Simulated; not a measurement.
# ZnSe2: phonon calculation (part 2 of 2)

Continued. System: ZnSe2 (Pa-3, 12 atoms in the cell). Method: DFT LDA, scalar-relativistic, plane waves, PAW, no spin polarisation; cutoff 420 eV, 6×6×6 k-mesh, fixed occupations. The structure derives from a Materials Project entry. It belongs to a series of runs on one base structure; here: phonon dispersion, density of states and thermodynamics.

Geometry of the input (Å; fractional positions):
```
6.1726  0.0000  0.0000
0.0000  6.1726  0.0000
0.0000  0.0000  6.1726
Zn 0.5000  0.5000  0.0000
Zn 0.5000  0.0000  0.5000
Zn 0.0000  0.5000  0.5000
Zn 0.0000  0.0000  0.0000
Se 0.1106  0.8894  0.3894
Se 0.8894  0.3894  0.1106
Se 0.3894  0.1106  0.8894
Se 0.6106  0.6106  0.6106
Se 0.8894  0.1106  0.6106
Se 0.1106  0.6106  0.8894
Se 0.6106  0.8894  0.1106
Se 0.3894  0.3894  0.3894
```

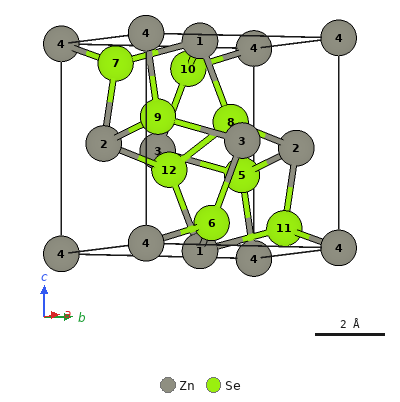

Fig. 1: The input geometry (ball-and-stick view of the cell of the calculation, seen at an oblique angle; atoms are numbered from 1 in the order of the input). An atom can appear more than once, as a periodic image.

The program's output, continued
```
  k-point 2: bands = ["-38.4335", "-38.4335", "-38.4333", "-38.4331", "-38.3508", "-38.3505", "-38.3503", "-38.3503", "-38.3411", "-38.3411", "-38.3411", "-38.3408", "-38.3406", "-38.3405", "-38.3405", "-38.3404", "-38.3158", "-38.3158", "-38.3158", "-38.3158", "-38.3157", "-38.3156", "-38.3156", "-38.3156", "-38.1571", "-38.1571", "-38.1570", "-38.1569", "-38.1569", "-38.1567", "-38.1566", "-38.1565", "-38.1546", "-38.1546", "-38.1546", "-38.1544", "-38.1543", "-38.1542", "-38.1542", "-38.1542", "-5.5159", "-4.9007", "-4.4802", "-4.4789", "-2.3089", "-2.3010", "-2.2446", "-1.9148", "2.6174", "2.6279", "2.6734", "2.7175", "2.7520", "2.7597", "2.8008", "2.8034", "2.9158", "2.9212", "2.9345", "2.9674", "2.9759", "2.9781", "2.9881", "2.9941", "3.0256", "3.0271", "3.0570", "3.0601", "3.6468", "3.8213", "4.0779", "4.2537", "4.8406", "5.1958", "5.3590", "5.5400", "6.1261", "6.2783", "6.3558", "6.8610", "7.1387", "7.4607", "7.5510", "8.3913", "8.8592", "9.0911", "9.7842", "10.0693", "11.0689", "11.2770", "11.6065", "11.7728", "12.9348", "13.3144", "13.6616", "14.2398", "14.8263", "14.9744", "15.2338", "15.7078", "16.1378", "16.4423", "16.6546", "16.9121", "17.1875", "17.3298"]
  k-point 111: bands = ["-38.4333", "-38.4333", "-38.4333", "-38.4333", "-38.3505", "-38.3505", "-38.3505", "-38.3505", "-38.3412", "-38.3412", "-38.3412", "-38.3412", "-38.3403", "-38.3403", "-38.3403", "-38.3403", "-38.3158", "-38.3158", "-38.3158", "-38.3158", "-38.3156", "-38.3156", "-38.3156", "-38.3156", "-38.1569", "-38.1569", "-38.1569", "-38.1569", "-38.1567", "-38.1567", "-38.1567", "-38.1567", "-38.1547", "-38.1547", "-38.1547", "-38.1547", "-38.1542", "-38.1542", "-38.1542", "-38.1542", "-4.7569", "-4.7569", "-4.7569", "-4.7569", "-2.4952", "-2.4952", "-2.4952", "-2.4952", "2.5354", "2.5354", "2.5354", "2.5354", "2.6616", "2.6616", "2.6616", "2.6616", "2.9778", "2.9778", "2.9778", "2.9778", "3.0106", "3.0106", "3.0106", "3.0106", "3.0599", "3.0599", "3.0599", "3.0599", "4.8135", "4.8135", "4.8135", "4.8135", "5.0515", "5.0515", "5.0515", "5.0515", "7.4817", "7.4817", "7.4817", "7.4817", "7.6619", "7.6619", "7.6619", "7.6619", "8.1767", "8.1767", "8.1767", "8.1767", "11.2217", "11.2217", "11.2217", "11.2217", "12.9568", "12.9568", "12.9568", "12.9568", "14.6123", "14.6123", "14.6123", "14.6123", "16.6137", "16.6137", "16.6137", "16.6137", "16.9180", "16.9180"]
--- Phonons (Γ-DFPT): 2 representative perturbations + reference, on 112 of 216 k-points (Σ response iterations 8) ---
  k mesh reduced under 1 symmetry operation, with k and −k counted as one. Each operation leaves every solved perturbation unchanged. A smaller set is not considered because the run solves the response to a homogeneous field
  ASR residual: 4.561e-5 → 0.000e0 eV/Å²; symmetrization residual: 4.913e-6 eV/Å²
  ASR residual per site (eV/Å²): 4.56e-5 4.56e-5 4.56e-5 4.56e-5 1.34e-5 1.34e-5 1.34e-5 1.34e-5 1.34e-5 1.34e-5 1.34e-5 1.34e-5
  Γ frequencies (cm⁻¹): 0.00 0.00 0.00 58.07 58.07 58.07 64.49 64.49 85.10 90.48 90.48 90.48 132.86 132.86 132.86 135.10 137.59 137.59 137.59 152.21 152.21 152.21 156.50 156.50 157.12 157.12 157.12 158.29 158.29 171.55 171.55 171.55 260.98 263.94 263.94 263.94
  ε∞ (high-frequency dielectric tensor):
       14.591449    -0.000000     0.000000
       -0.000000    14.591449     0.000000
        0.000000     0.000000    14.591449
  ε⁰ (static dielectric tensor: ions relaxed, cell fixed):
       23.648862     0.000000     0.000000
        0.000000    23.648862     0.000000
        0.000000     0.000000    23.648862
  ε⁰ − ε∞ (ionic part):
        9.057413     0.000000     0.000000
        0.000000     9.057413     0.000000
        0.000000     0.000000     9.057413
  softest optical mode at Γ: 58.07 cm⁻¹; the repairs (sum rule, projections) moved no ω² at Γ by more than (1.01 cm⁻¹)²
  Born effective charges Z* (e; rows j = field, columns β = displacement):
    site 0:
         3.03760   -0.08742    0.26284
         0.26284    3.03760    0.08742
        -0.08742   -0.26284    3.03760
    site 1:
         3.03760    0.08742    0.26284
        -0.26284    3.03760   -0.08742
        -0.08742    0.26284    3.03760
    site 2:
         3.03760   -0.08742   -0.26284
         0.26284    3.03760   -0.08742
         0.08742    0.26284    3.03760
    site 3:
         3.03760    0.08742   -0.26284
        -0.26284    3.03760    0.08742
         0.08742   -0.26284    3.03760
    site 4:
        -1.51880   -0.40054   -0.40890
        -0.40890   -1.51880    0.40054
        -0.40054    0.40890   -1.51880
    site 5:
        -1.51880    0.40054   -0.40890
         0.40890   -1.51880   -0.40054
        -0.40054   -0.40890   -1.51880
    site 6:
        -1.51880   -0.40054    0.40890
        -0.40890   -1.51880   -0.40054
         0.40054   -0.40890   -1.51880
    site 7:
        -1.51880    0.40054    0.40890
         0.40890   -1.51880    0.40054
         0.40054    0.40890   -1.51880
    site 8:
        -1.51880   -0.40054   -0.40890
        -0.40890   -1.51880    0.40054
        -0.40054    0.40890   -1.51880
    site 9:
        -1.51880    0.40054   -0.40890
         0.40890   -1.51880   -0.40054
        -0.40054   -0.40890   -1.51880
    site 10:
        -1.51880   -0.40054    0.40890
        -0.40890   -1.51880   -0.40054
         0.40054   -0.40890   -1.51880
    site 11:
        -1.51880    0.40054    0.40890
         0.40890   -1.51880    0.40054
         0.40054    0.40890   -1.51880
  Z* charge neutrality: 5.840e-2 e pre-enforcement
  solved inside a basis spanned on kpoints, on 10×10×10 k-points, taken by the longest dipole's decay: ε∞ is read to err by 1.5e-1, Z* by 1.1e-1 e (field_mesh: kpoints solves on kpoints); Z* is corrected for what the basis lacks
  optical modes at Γ without the LO–TO term, one row a degenerate level:
      ω (cm⁻¹)  modes    IR ((D/Å)²/amu)
         58.07      3             0.0001
         64.49      2             0.0000
         85.10      1             0.0000
         90.48      3             2.7424
        132.86      3             0.0000
        135.10      1             0.0000
        137.59      3            41.1405
        152.21      3             1.3994
        156.50      2             0.0000
        157.12      3             0.0000
        158.29      2             0.0000
        171.55      3            12.5848
        260.98      1             0.0000
        263.94      3             0.0000
  optical modes at Γ + LO–TO along q̂ = [1.0000, 0.0000, 0.0000]:
      ω (cm⁻¹)  modes    IR ((D/Å)²/amu)
         58.07      2             0.0001
         58.07      1             0.0000
         64.49      2             0.0000
         85.10      1             0.0000
         90.48      2             1.8283
         92.07      1             0.2351
        132.86      3             0.0000
        135.10      1             0.0000
        137.59      2            27.4270
        151.06      1             0.5300
        152.21      2             0.9329
        156.50      2             0.0000
        157.12      3             0.0000
        158.17      1             3.5713
        158.29      2             0.0000
        171.55      2             8.3899
        188.12      1            14.9527
        260.98      1             0.0000
        263.94      3             0.0000
  optical modes at Γ + LO–TO along q̂ = [0.0000, 1.0000, 0.0000]:
      ω (cm⁻¹)  modes    IR ((D/Å)²/amu)
         58.07      2             0.0001
         58.07      1             0.0000
         64.49      2             0.0000
         85.10      1             0.0000
         90.48      2             1.8283
         92.07      1             0.2351
        132.86      3             0.0000
        135.10      1             0.0000
        137.59      2            27.4270
        151.06      1             0.5300
        152.21      2             0.9329
        156.50      2             0.0000
        157.12      3             0.0000
        158.17      1             3.5713
        158.29      2             0.0000
        171.55      2             8.3899
        188.12      1            14.9527
        260.98      1             0.0000
        263.94      3             0.0000
  optical modes at Γ + LO–TO along q̂ = [0.0000, 0.0000, 1.0000]:
      ω (cm⁻¹)  modes    IR ((D/Å)²/amu)
         58.07      2             0.0001
         58.07      1             0.0000
         64.49      2             0.0000
         85.10      1             0.0000
         90.48      2             1.8283
         92.07      1             0.2351
        132.86      3             0.0000
        135.10      1             0.0000
        137.59      2            27.4270
        151.06      1             0.5300
        152.21      2             0.9329
        156.50      2             0.0000
        157.12      3             0.0000
        158.17      1             3.5713
        158.29      2             0.0000
        171.55      2             8.3899
        188.12      1            14.9527
        260.98      1             0.0000
        263.94      3             0.0000
--- Phonons (arbitrary-q DFPT): 4 irreducible q on the 2×2×2 mesh ---
  q = [0.0000, 0.0000, 0.0000] (star 1, of the zone-centre solve; hermiticity 8.03e-7, symmetrization 2.51e-7): -0.00 -0.00 -0.00 58.07 58.07 58.07 64.49 64.49 85.10 90.48 90.48 90.48 132.86 132.86 132.86 135.10 137.59 137.59 137.59 152.21 152.21 152.21 156.50 156.50 157.12 157.12 157.12 158.29 158.29 171.55 171.55 171.55 260.98 263.94 263.94 263.94
  q = [0.0000, 0.0000, -0.5000] (star 3, 6 solved perturbations on 112 of 216 k-point pairs; hermiticity 2.03e-6, symmetrization 1.31e-12): 52.50 52.50 53.66 53.66 79.85 79.85 80.39 80.39 85.74 85.74 99.16 99.16 108.94 108.94 114.73 114.73 135.88 135.88 144.81 144.81 151.95 151.95 152.86 152.86 161.83 161.83 166.56 166.56 170.16 170.16 173.35 173.35 261.37 261.37 263.49 263.49
  q = [0.0000, -0.5000, -0.5000] (star 3, 6 solved perturbations on 112 of 216 k-point pairs; hermiticity 2.13e-6, symmetrization 1.24e-12): 59.51 59.51 59.51 59.51 77.64 77.64 77.64 77.64 94.59 94.59 94.59 94.59 115.95 115.95 115.95 115.95 128.14 128.14 128.14 128.14 151.45 151.45 151.45 151.45 169.25 169.25 169.25 169.25 174.86 174.86 174.86 174.86 262.11 262.11 262.11 262.11
  q = [-0.5000, -0.5000, -0.5000] (star 1, 2 solved perturbations on 112 of 216 k-point pairs; hermiticity 2.27e-6, symmetrization 8.18e-12): 62.76 62.76 62.76 62.76 63.33 63.33 63.33 63.33 92.17 92.17 92.17 92.17 95.83 95.83 95.83 95.83 153.79 153.79 153.79 153.79 153.95 153.95 153.95 153.95 170.21 170.21 170.21 170.21 175.78 175.78 175.78 175.78 262.33 262.33 262.33 262.33
  sum rule: each row above includes the acoustic sum rule's correction from the zone centre's row sums; it moved no ω² by more than (0.51 cm⁻¹)²
  mesh force constants: q→R imaginary residual 1.57e-17; ASR residual 4.561e-5 → 0.000e0 eV/Å²; symmetrization residual 5.773e-15 eV/Å²
  interpolated dispersion: 59 rows × 36 modes
  density of states and harmonic sums: on the 10×10×10 q-mesh, interpolated from the force constants of a 2×2×2 supercell (with the dipole–dipole term)
  largest difference from the sums on the solved wave vectors: F 1.10e-1 eV, S 1.42e-4 and C_V 3.20e-5 eV/K
  zero-point energy: 0.304350 eV/cell   skipped modes (ω ≤ 0): 3   left out of the sums: 8.33e-5 of the cell's modes: C_V's classical limit lies that fraction below 3 k_B per atom; for a crystal, a wire or a layer, F and S can be off by more, and a phonons.interpolated_qmesh denser along its periods is the remedy for the sampling
```

File phthermo.tsv
```
# format = dft-phthermo/1
# interpolated_qmesh = 10 10 10
# force_constants_supercell = 2 2 2
# non_analytic_term = included (the dipole-dipole term of the run's Born effective charges and high-frequency dielectric tensor (where they are solved with the displacements' responses and are means over more operations than the force constants, of those that the k mesh gives, averaged as the force constants are; where they are of points inside a basis, what they differ from the k mesh's own by stays in what lies between the sampled wave vectors) is in the interpolated dynamical matrix, and no dipole-quadrupole or higher term is, so what lies between sampled wave vectors stays as converged as the mesh, the term itself as its tensors are in theirs, and near GAMMA the transverse optical and acoustic branches of a crystal with a site that is no centre of inversion can stay off; a row of a path at GAMMA holds the limit along its piece of the path (the whole path, where it does not jump; a piece that never leaves GAMMA stands at zero macroscopic field), a row of a mesh at GAMMA stands at zero macroscopic field with that point's weight, and on a cell with vacuum the term is the periodic stack's, or with phonons.isolated the sheet's or wire's own, and can move a branch further from a solve)
# zero_point_energy_ev = 3.0434953720e-1
# n_skipped_modes = 3
# share_of_modes_left_out = 8.3333333333e-5
# rigid_motions_known_by = declared
# t_k	f_vib_ev	s_ev_per_k	c_v_ev_per_k
0.0000	3.0434953720e-1	0.0000000000e0	0.0000000000e0
100.0000	2.3306647895e-1	1.8310312257e-3	2.2463001575e-3
200.0000	-4.6535407877e-2	3.6218083275e-3	2.8321347082e-3
300.0000	-4.7126054542e-1	4.8026800437e-3	2.9758037052e-3
400.0000	-9.9669654504e-1	5.6672071094e-3	3.0296810162e-3
500.0000	-1.5985874720e0	6.3463235004e-3	3.0553047884e-3
600.0000	-2.2619669115e0	6.9047334335e-3	3.0694123141e-3
700.0000	-2.9767300253e0	7.3785793519e-3	3.0779839643e-3
800.0000	-3.7356092566e0	7.7899764083e-3	3.0835738401e-3
900.0000	-4.5331311552e0	8.1534042912e-3	3.0874183938e-3
1000.0000	-5.3650269662e0	8.4788465269e-3	3.0901744725e-3
```

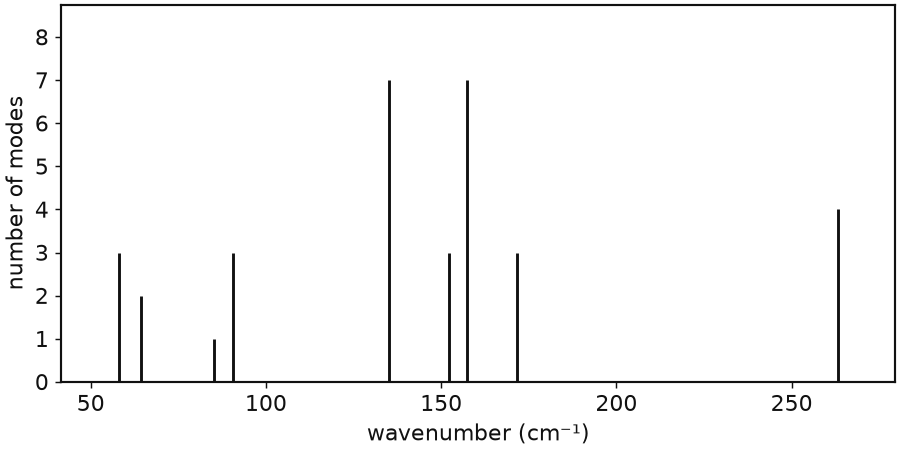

Fig. 2: Optical phonons at the zone centre (no LO–TO term); neighbouring modes closer than 3 cm⁻¹ are counted in one stick. 33 modes from 58 to 264 cm⁻¹, none imaginary.

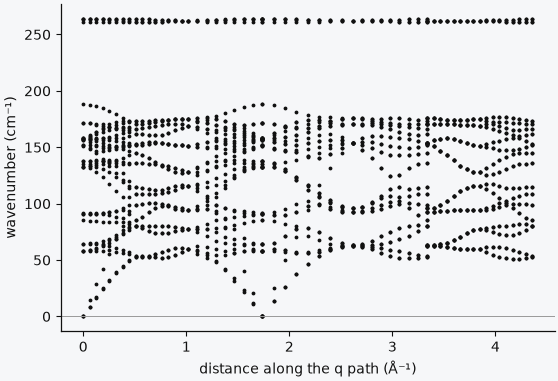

Fig. 3: Phonon frequencies along the path of the input (imaginary ones negative). The highest is 264 cm⁻¹; no branch is clearly imaginary on this path.

Key numbers

- outcome: converged
- space group (tolerance 0.01 Å): Pa-3 (205)
- electrons treated: 176
- free energy: −56055.1278 eV
- Fermi energy: 10.151 eV
- gap on the k-point mesh: 0.65 eV
- ε∞ (xx, yy, zz): 14.59, 14.59, 14.59
- Born charges (mean of the diagonal): all 4 Zn atoms (3.04 e); all 8 Se atoms (−1.52 e)
- wall time: 65 min (CPU time 4 h)
- peak memory: 9 GiB

Notes on the run: the k-point mesh is coarse for the field response.

Hardware used: 4 threads of Intel Xeon at 2.5 GHz (Skylake/Cascade Lake). The host was shared, and the program was a development build.
